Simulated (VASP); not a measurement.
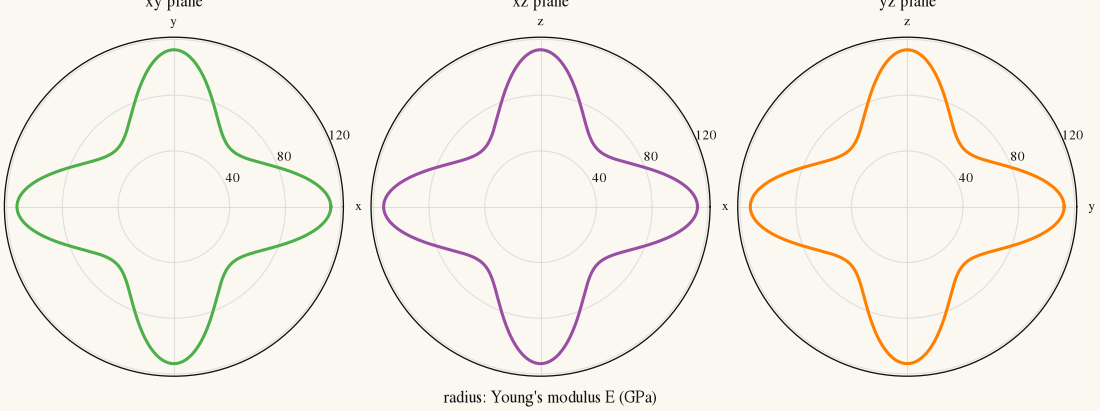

Plotted: Young's modulus as a function of direction in the xy, xz and yz planes.

Computed with VASP 6.6.1: plane-wave DFT, no spin polarisation; elastic constants in Voigt order on the axes of the given cell. Level: LDA.

Q: For which of these solids was it computed?
A. YSb, Fm-3m (No. 225), 27.9 Å³/atom
B. InAs, P6_3mc (No. 186), 27.5 Å³/atom
C. BaS, Fm-3m (No. 225), 31.3 Å³/atom

A: C, BaS: E along x, y, z: 113, 113, 113 GPa. The others give: YSb, E along x, y, z: 160, 160, 160 GPa; InAs, E along x, y, z: 70.2, 70.2, 99.9 GPa.

Run times: 3 timed runs behind this (LDA elastic-constant; inputs of 2 to 4 atoms) took 1.8 to 17 min of wall time each, on one MPI rank of various Intel Xeon processors. The hosts were shared with other jobs, which can slow a run.
